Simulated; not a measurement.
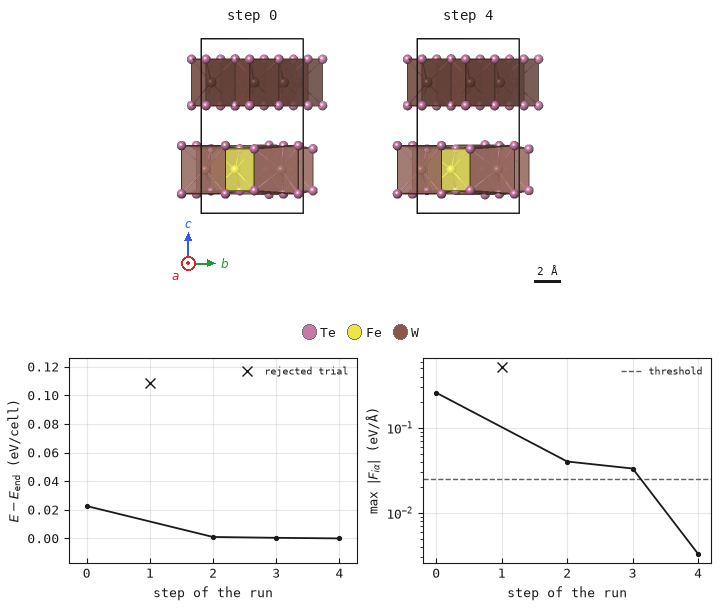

First and last geometry of a relaxation of a defect cell of composition FeTe₂₈W₁₃ (cell charge −1), with the history of the run. The picture is a polyhedral view of the cell of the calculation, seen along the a axis.

Case: Fe on a W site (c), charge -1, atoms relaxed at the host's cell.

These are results of an electronic-structure code, DFT PBE+D3(BJ), scalar-relativistic, plane waves, PAW, not measurements. Settings: plane-wave cutoff 420 eV; k-point mesh 2 × 2 × 2; occupations gaussian; smearing width 0.01 eV; collinear spin; atoms relaxed in a fixed cell; force threshold 0.025 eV/Å; at most 45 steps.

### Read the history and describe the run.

It converged. The largest moves, 0.043 Å, are those of W atoms. By element the largest moves are W 0.043 Å, Te 0.034 Å. Fe stays in place. The cell doesn't change. Near-neighbour distances that change, for instance: W–W 3.308 → 3.239 Å, W–W 3.183 → 3.164 Å, Te–W 2.763 → 2.774 Å, Fe–Te 2.593 → 2.583 Å. Among the angles between lasting bonds that change: Te–W–Te 90.4° → 92.6°. After 3 accepted moves (4 points after the start) the energy has fallen by 22.6 meV per cell of the calculation. Largest force component: 0.26 eV/Å at the start, 0.0033 eV/Å at the end. The line search rejected the trial step at point 1 of the run, counted from 0. The run took 7.5 min on 4 threads of Oxide Virtual Turin-like Processor (Zen 5), with other jobs on the host, peak memory 7.2 GiB.

Limits of the set-up: the cell is charged, on a uniform background, and energies carry no finite-size correction.
